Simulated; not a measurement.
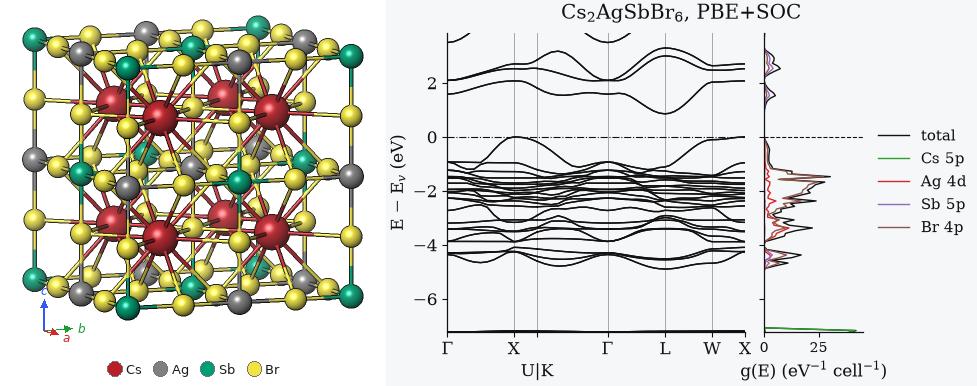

Band structure and density of states, beside the structure. Energies are counted from the top of the valence band. The partial curves are projected on Löwdin-orthogonalised atomic shells.

This input was run:

```
crystal:
  lattice:
    - [0.0, 5.6891736559, 5.6891736559]
    - [5.6891736559, 0.0, 5.6891736559]
    - [5.6891736559, 5.6891736559, 0.0]
  atoms:
    - { symbol: Cs, position: [0.75, 0.75, 0.75] }
    - { symbol: Cs, position: [0.25, 0.25, 0.25] }
    - { symbol: Ag, position: [0.5, 0.5, 0.5] }
    - { symbol: Sb, position: [0.0, 0.0, 0.0] }
    - { symbol: Br, position: [0.7511831655, 0.2488168345, 0.2488168345] }
    - { symbol: Br, position: [0.2488168345, 0.2488168345, 0.7511831655] }
    - { symbol: Br, position: [0.2488168345, 0.7511831655, 0.7511831655] }
    - { symbol: Br, position: [0.2488168345, 0.7511831655, 0.2488168345] }
    - { symbol: Br, position: [0.7511831655, 0.2488168345, 0.7511831655] }
    - { symbol: Br, position: [0.7511831655, 0.7511831655, 0.2488168345] }
basis:
  ecutwfc: 420
kpoints:
  mp_grid: { grid: [4, 4, 4] }
  band_path:
    path:
      - [[0.0, 0.0, 0.0], [0.5, 0.0, 0.5], [0.625, 0.25, 0.625]]
      - [[0.375, 0.375, 0.75], [0.0, 0.0, 0.0], [0.5, 0.5, 0.5], [0.5, 0.25, 0.75], [0.5, 0.0, 0.5]]
    npoints: 10
hamiltonian:
  xc: pbe
scf:
  occupations: { method: gaussian, width: 0.02 }
output:
  forces: true
  stress: true
  eigenvalues: true
  populations: true
  dos: { projected: true, de: 0.02 }
  bader: false
  write_density: true
  write_potential: true
  elf: true
  volumetric_format: npy
magnetization:
  noncollinear: true
  spin_orbit: true
```

Launched with:
```bash
dft run input.yaml --threads 2 --pin off --max-ram 5120MiB --backend cpu --events-out ev --progress --plain --runs-dir out
```

> Metal, semiconductor or insulator, and what is the gap?

The material is gapped. The gap along this path is 0.85 eV and indirect, from the valence-band top at X to the conduction-band bottom at L; the smallest direct gap is 1.85 eV, between L and W.

> How wide is the upper valence band?

The upper group of valence states starts about 4.9 eV under the valence-band top, with a gap beneath it; it holds about 46 electrons a cell.

The PBE single point with spin-orbit coupling behind this (10 atoms in its input) took 9 min of wall time on 2 threads of Intel Xeon at 2.5 GHz (Skylake/Cascade Lake), with a peak memory of 3.3 GiB. The host was shared, and the program was a development build.
